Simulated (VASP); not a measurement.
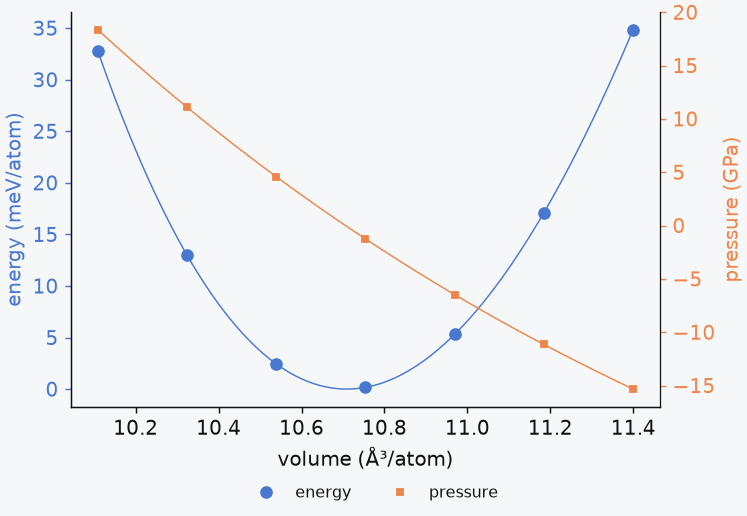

The plot gives the computed energy and pressure against volume for Mn, space group P6_3/mmc (No. 194).

Cell as given: a = 2.484 Å, b = 2.484 Å, c = 4.026 Å, α = 90.00°, β = 90.00°, γ = 120.00°; 2 atoms.

How it was computed, with VASP 6.6.1: plane-wave DFT, collinear spins; energies at scaled volumes of the given cell, shape and fractions fixed, counted from the fit's minimum, third-order Birch-Murnaghan fit. Level: PBE, collinear spin.

k mesh 12×12×7; occupations Fermi–Dirac; smearing width 0.05 eV; potentials VASP PAW PBE potentials, recommended; wave cutoff 520 eV.

Q: How stiff is the solid, and where is its volume at rest?

A: A third-order Birch–Murnaghan fit gives V0 = 10.71 Å³/atom, B0 = 281 GPa and B′ = 4.5.

Q: Read off the course of the pressure.

A: It falls from 18.35 GPa at volume 10.11 Å³/atom to −15.33 GPa at 11.40 Å³/atom, and changes sign near 10.71 Å³/atom.

Caveats: the atomic fractions, and in a volume scan the shape, are frozen while scaling, which makes layered, chain and framework solids too stiff.

Wall times with 2 atoms in the input: PBE single point, 51 s; PBE equation of state (7 runs), 52 s to 7.6 min each. They ran on one MPI rank of Intel Xeon Platinum 8488C (Sapphire Rapids). Launch command: `mpirun -np 1 vasp_std > vasp.out`. The times give a sense of scale, and aren't a controlled comparison. The hosts were shared with other jobs.
